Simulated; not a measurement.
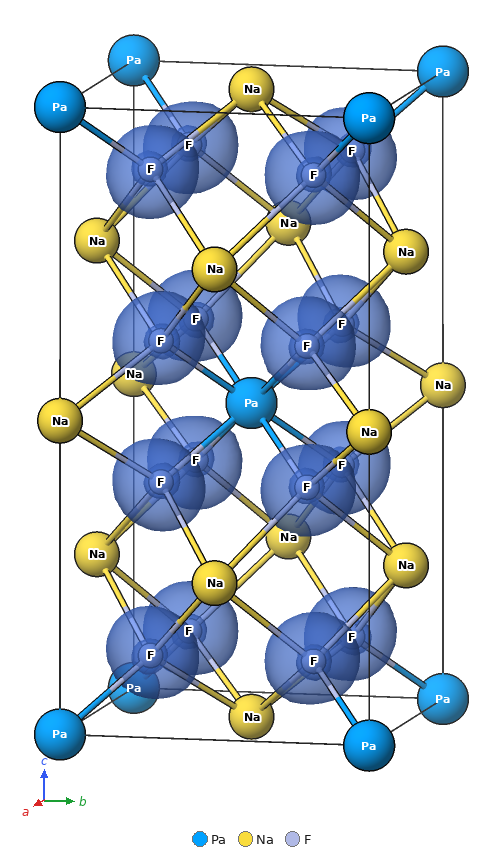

Na3PaF8. Isosurface of the ELF at 0.7 (blue), seen slightly off an axis. Core shells and regions of very low density are left out. Sticks mark near contacts.

Space group I4/mmm; not relaxed (largest force 0.7 eV/Å); computed pressure about −5 GPa in this cell.

These are results of DFT, PAW plane waves, PBEsol, not measurements.

In a PAW calculation such maps are meaningful between the atoms, not at the nuclei.

```cif
data_structure
_symmetry_space_group_name_H-M 'P 1'
_symmetry_Int_Tables_number 1
_cell_length_a 5.5679
_cell_length_b 5.5679
_cell_length_c 11.1196
_cell_angle_alpha 90.000
_cell_angle_beta 90.000
_cell_angle_gamma 90.000
_cell_volume 344.72
loop_
_atom_site_label
_atom_site_type_symbol
_atom_site_fract_x
_atom_site_fract_y
_atom_site_fract_z
_atom_site_occupancy
Pa1 Pa 0.00000 0.00000 0.00000 1
Pa2 Pa 0.50000 0.50000 0.50000 1
Na1 Na 0.00000 0.50000 0.25000 1
Na2 Na 0.50000 0.00000 0.75000 1
Na3 Na 0.50000 0.00000 0.25000 1
Na4 Na 0.00000 0.50000 0.75000 1
F1 F 0.23630 0.23630 0.11260 1
F2 F 0.73630 0.73630 0.61260 1
F3 F 0.76370 0.23630 0.11260 1
F4 F 0.26370 0.73630 0.61260 1
F5 F 0.26370 0.26370 0.61260 1
F6 F 0.76370 0.76370 0.11260 1
F7 F 0.23630 0.76370 0.11260 1
F8 F 0.73630 0.26370 0.61260 1
F9 F 0.73630 0.26370 0.38740 1
F10 F 0.23630 0.76370 0.88740 1
F11 F 0.26370 0.26370 0.38740 1
F12 F 0.76370 0.76370 0.88740 1
F13 F 0.26370 0.73630 0.38740 1
F14 F 0.76370 0.23630 0.88740 1
F15 F 0.23630 0.23630 0.88740 1
F16 F 0.73630 0.73630 0.38740 1
Na5 Na 0.00000 0.00000 0.50000 1
Na6 Na 0.50000 0.50000 0.00000 1
```

**Identify the bonds, lone pairs and shells in this picture.**

At this value the surface marks out 16 regions wrapped around F (the valence shell of each), counted in one cell of 24 atoms. Regions shared between cells count once. Along the contacts the grid gives the following. Pa–F (2.24 Å): the ELF is about 0.35 at the midpoint and 0.25 at its lowest between the atoms (no shared electron pair shows on this line). Na–F (2.42 Å): the ELF is about 0.05 at the midpoint; a closed-shell, largely ionic contact.

**Metal or insulator at this level of theory?**

It is gapped, with a Kohn–Sham gap of 4.0 eV at the computed k-points (the band edges may lie off the mesh, which would make the gap smaller).

**How much charge does the calculation move between the atoms?**

Electrons move from Pa towards F. Bader charges: Pa +3.13, Na +0.91 and F −0.73 e.

Run time: the run behind this (12 atoms in its input) took 88 s of wall time on one thread of Arm Neoverse V1, with a peak memory of 0.7 GiB. The command was `dft run input.yaml --threads 1 --pin off --max-ram 2560MiB --backend cpu --events-out ev --progress --plain --runs-dir out`. The host was shared with other jobs. The program was a development build.
